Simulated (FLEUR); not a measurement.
**Energy of AgPt3 along an even scaling of the cell**

System: AgPt3 (Pm-3m, 4 atoms in the cell).
Method: Kohn-Sham DFT of a periodic cell, r2SCAN, all-electron, no spin polarisation (FLEUR MaX-R8.1 (later development tree)).

The 5 runs differ only in the geometry, by an even scaling of the cell at fixed fractional positions. The structure derives from an entry of the Crystallography Open Database.

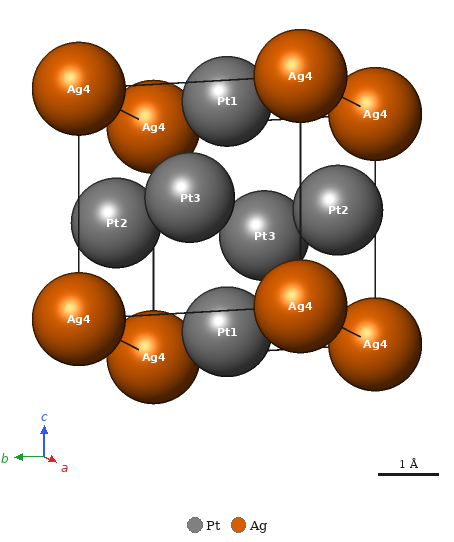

Figure 1. The structure of run 3 (spheres-only view of the cell of the calculation, seen at an oblique angle; atoms are numbered from 1 in the order of the input).

## Input of run 3
```
<?xml version="1.0" encoding="UTF-8" standalone="no"?>
<fleurInput fleurInputVersion="0.39">
   <comment>
      AgPt3                                                                                               
   </comment>
   <calculationSetup>
      <cutoffs Kmax="4.19" Gmax="13.0" GmaxXC="13.0" numbands="0"/>
      <scfLoop itmax="80" minDistance="0.0001" maxIterBroyd="30" imix="Anderson" alpha="0.05" precondParam="0.0" spinf="2.0" sdNocoIR="T"/>
      <coreElectrons ctail="F" frcor="F" kcrel="0" coretail_lmax="0"/>
      <xcFunctional name="LibXC" relativisticCorrections="F">
         <LibXCName exchange="mgga_x_r2scan" correlation="mgga_c_r2scan"/>
         <AuxGGA exchange="117" correlation="130"/>
      </xcFunctional>
      <magnetism jspins="1"/>
      <soc l_soc="F" theta="0.0" phi="0.0" spav="F"/>
      <expertModes spex="0" secvar="F"/>
      <geometryOptimization l_f="F" forcealpha="1.0" forcemix="BFGS" epsdisp="0.00001" epsforce="0.00001"/>
      <ldaU l_linMix="F" mixParam="0.05" spinf="1.0"/>
   </calculationSetup>
   <cell>
      <bzIntegration valenceElectrons="73.0" mode="hist" fermiSmearingEnergy="0.00183747">
         <kPointListSelection listName="default-1"/>
         <!-- k-points included here -->
         <xi:include xmlns:xi="http://www.w3.org/2001/XInclude" href="kpts.xml"> </xi:include>
      </bzIntegration>
      <!-- symmetry operations included here -->
      <xi:include xmlns:xi="http://www.w3.org/2001/XInclude" href="sym.xml"> </xi:include>
      <bulkLattice scale="1.0000000000">
         <bravaisMatrix>
            <row-1>    7.3699318859399998     0.0000000000000000     0.0000000000000000</row-1>
            <row-2>    0.0000000000000000     7.3699318859399998     0.0000000000000000</row-2>
            <row-3>    0.0000000000000000     0.0000000000000000     7.3699318859399998</row-3>
         </bravaisMatrix>
      </bulkLattice>
   </cell>
   <atomSpecies>
      <species name="Platinum (Pt)" element="Pt" atomicNumber="78">
         <mtSphere radius="2.34" gridPoints="797" logIncrement="0.017"/>
         <atomicCutoffs lmax="10" lnonsphr="10"/>
         <electronConfig flipSpins="F">
            <coreConfig>(1s1/2) (2s1/2) (2p1/2) (2p3/2) (3s1/2) (3p1/2) (3p3/2) (4s1/2) (3d3/2) (3d5/2) (4p1/2) (4p3/2) (4d3/2) (4d5/2) (4f5/2) (4f7/2)</coreConfig>
            <valenceConfig>(5s1/2) (5p1/2) (5p3/2) (6s1/2) (5d3/2) (5d5/2)</valenceConfig>
            <stateOccupation state="(6s1/2)" spinUp="0.500000" spinDown="0.500000"/>
            <stateOccupation state="(5d3/2)" spinUp="1.800000" spinDown="1.800000"/>
            <stateOccupation state="(5d5/2)" spinUp="2.700000" spinDown="2.700000"/>
         </electronConfig>
         <energyParameters s="6" p="6" d="5" f="5"/>
         <lo type="SCLO" l="0" n="5" eDeriv="0"/>
         <lo type="SCLO" l="1" n="5" eDeriv="0"/>
         <lo type="SCLO" l="1" n="5" eDeriv="1"/>
         <lo type="SCLO" l="2" n="5" eDeriv="2"/>
         <lo type="SCLO" l="3" n="5" eDeriv="2"/>
      </species>
      <species name="Silver (Ag)" element="Ag" atomicNumber="47">
         <mtSphere radius="2.34" gridPoints="797" logIncrement="0.016"/>
         <atomicCutoffs lmax="10" lnonsphr="10"/>
         <electronConfig flipSpins="F">
            <coreConfig>(1s1/2) (2s1/2) (2p1/2) (2p3/2) (3s1/2) (3p1/2) (3p3/2) (3d3/2) (3d5/2)</coreConfig>
            <valenceConfig>(4s1/2) (4p1/2) (4p3/2) (5s1/2) (4d3/2) (4d5/2)</valenceConfig>
            <stateOccupation state="(5s1/2)" spinUp="0.500000" spinDown="0.500000"/>
         </electronConfig>
         <energyParameters s="5" p="5" d="4" f="4"/>
         <lo type="SCLO" l="0" n="4" eDeriv="0"/>
         <lo type="SCLO" l="1" n="4" eDeriv="0"/>
         <lo type="SCLO" l="1" n="4" eDeriv="1"/>
         <lo type="SCLO" l="2" n="4" eDeriv="2"/>
         <lo type="SCLO" l="3" n="4" eDeriv="2"/>
      </species>
   </atomSpecies>
   <atomGroups>
      <atomGroup species="Platinum (Pt)">
         <relPos label="                   1">1.000/2.000 1.000/2.000 .0000000000</relPos>
         <relPos label="                   2">1.000/2.000 .0000000000 1.000/2.000</relPos>
         <relPos label="                   3">.0000000000 1.000/2.000 1.000/2.000</relPos>
         <force calculate="T" relaxXYZ="TTT"/>
      </atomGroup>
      <atomGroup species="Silver (Ag)">
         <relPos label="                   4">.0000000000 .0000000000 .0000000000</relPos>
         <force calculate="T" relaxXYZ="TTT"/>
      </atomGroup>
   </atomGroups>
   <output dos="F" band="F" slice="F">
      <checks vchk="F" cdinf="F"/>
      <bandDOS minEnergy="-.5*Htr" maxEnergy="0.5*Htr" sigma="0.015" storeEVData="T"/>
      <vacuumDOS vacdos="F" integ="F" star="F" nstars="0" locx1="0.0" locy1="0.0" locx2="0.0" locy2="0.0" nstm="0" tworkf="0.0"/>
      <unfoldingBand unfoldBand="F" supercellX="1" supercellY="1" supercellZ="1"/>
      <plotting iplot="0" polar="F">
         <plot TwoD="T" vec1="  1.0  0.0  0.0" vec2="  0.0  1.0  0.0" vec3="  0.0  0.0  1.0" zero="  0.0  0.0  0.0" file="plot"/>
      </plotting>
      <chargeDensitySlicing numkpt="0" minEigenval="0.0" maxEigenval="0.0" nnne="0" pallst="F"/>
      <specialOutput eonly="F"/>
      <moessbauerParams electricFieldGradient="T" isomerShift="T" coreHyperfine="T" valenceHyperfine="T"/>
      <magneticCircularDichroism mcd="F" energyLo="-10.0" energyUp="0.0"/>
   </output>
  <!-- We include the file relax.xml here to enable relaxations (see documentation) -->
  <xi:include xmlns:xi="http://www.w3.org/2001/XInclude" href="relax.xml"> <xi:fallback/> </xi:include>
</fleurInput>
```

Command:
```bash
inpgen -f crystal.txt -profile fastHighL; fleur_MPI
```

Lattice vectors (Å) and fractional positions of run 3:
```
   3.900000    0.000000    0.000000
   0.000000    3.900000    0.000000
   0.000000    0.000000    3.900000
Pt  0.500000  0.500000  0.000000
Pt  0.500000  0.000000  0.500000
Pt  0.000000  0.500000  0.500000
Ag  0.000000  0.000000  0.000000
```

Run 4 has the same physical settings and fractional positions; its lattice vectors (Å) are:
```
   3.951322    0.000000    0.000000
   0.000000    3.951322    0.000000
   0.000000    0.000000    3.951322
```

## Results, with one run withheld

```csv
run,volume per atom (Å³),"free energy per atom, from the lowest run given (meV)"
1,13.940,160.59
2,14.237,104.27
3,14.830,30.87
4,15.423,?
5,15.720,0.00
```

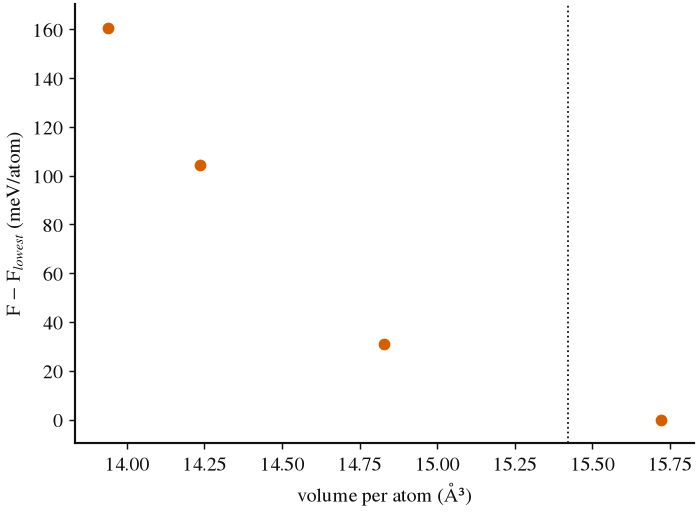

Figure 2. Free energy per atom of the runs given; the dotted line marks run 4.

Estimate the energy of run 4 from the others.

A quadratic polynomial in V^(−2/3) (the Birch–Murnaghan form), fitted to the 4 runs given, misses them by at most 0.11 meV per atom. With x = V^(−2/3) − 0.16698 Å⁻², it reads F = 47.52 + 14097 x + 1.0317e+06 x² (meV per atom). At run 4 it gives 0.97 meV per atom, and the run itself gives 1.39. The fit has its minimum at 15.603 Å³ per atom, where V d²F/dV² gives 242 GPa: the bulk modulus at this level, since symmetry fixes the shape and the positions.

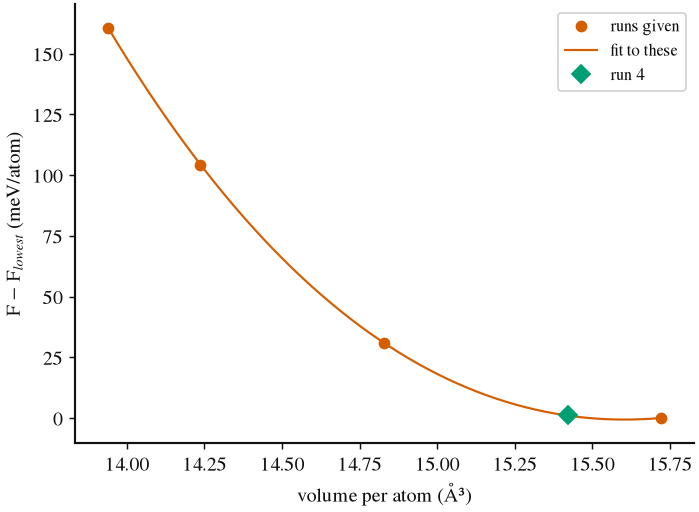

Figure 3. The fit and the withheld run.

## End of the output (run 4)
```
[...]
The functional 'Perdew, Burke & Ernzerhof' is a correlation functional, it belongs to the 'GGA' family and is defined in the reference(s):
[1] J. P. Perdew, K. Burke, and M. Ernzerhof.,  Phys. Rev. Lett. 77, 3865 (1996)
[2] J. P. Perdew, K. Burke, and M. Ernzerhof.,  Phys. Rev. Lett. 78, 1396 (1997)
 Using same functional for VXC and EXC

 Iteration:    14   Distance:       0.00212403 me/bohr^3
The functional 'Hammer, Hansen, and Norskov' is an exchange functional, it belongs to the 'GGA' family and is defined in the reference(s):
[1] B. Hammer, L. B. Hansen, and J. K. Nørskov.,  Phys. Rev. B 59, 7413 (1999)
The functional 'Perdew, Burke & Ernzerhof' is a correlation functional, it belongs to the 'GGA' family and is defined in the reference(s):
[1] J. P. Perdew, K. Burke, and M. Ernzerhof.,  Phys. Rev. Lett. 77, 3865 (1996)
[2] J. P. Perdew, K. Burke, and M. Ernzerhof.,  Phys. Rev. Lett. 78, 1396 (1997)
 Using same functional for VXC and EXC

 Iteration:    15   Distance:       0.00053623 me/bohr^3
The functional 'Hammer, Hansen, and Norskov' is an exchange functional, it belongs to the 'GGA' family and is defined in the reference(s):
[1] B. Hammer, L. B. Hansen, and J. K. Nørskov.,  Phys. Rev. B 59, 7413 (1999)
The functional 'Perdew, Burke & Ernzerhof' is a correlation functional, it belongs to the 'GGA' family and is defined in the reference(s):
[1] J. P. Perdew, K. Burke, and M. Ernzerhof.,  Phys. Rev. Lett. 77, 3865 (1996)
[2] J. P. Perdew, K. Burke, and M. Ernzerhof.,  Phys. Rev. Lett. 78, 1396 (1997)
 Using same functional for VXC and EXC

 Iteration:    16   Distance:       0.00036842 me/bohr^3
The functional 'Hammer, Hansen, and Norskov' is an exchange functional, it belongs to the 'GGA' family and is defined in the reference(s):
[1] B. Hammer, L. B. Hansen, and J. K. Nørskov.,  Phys. Rev. B 59, 7413 (1999)
The functional 'Perdew, Burke & Ernzerhof' is a correlation functional, it belongs to the 'GGA' family and is defined in the reference(s):
[1] J. P. Perdew, K. Burke, and M. Ernzerhof.,  Phys. Rev. Lett. 77, 3865 (1996)
[2] J. P. Perdew, K. Burke, and M. Ernzerhof.,  Phys. Rev. Lett. 78, 1396 (1997)
 Using same functional for VXC and EXC

 Iteration:    17   Distance:       0.00006932 me/bohr^3

 ********************************************************************
 Run finished successfully
 Stop message:
   all done
 ********************************************************************
```

Notes: Spin–orbit coupling is left out, which matters for Pt.

Run times: 5 timed runs behind this (r2SCAN equation of state; inputs of 4 atoms) took 91 s to 1.9 min of wall time each (median 1.8 min), on one thread of Arm Neoverse V1. The hosts were shared with other jobs, which can slow a run.
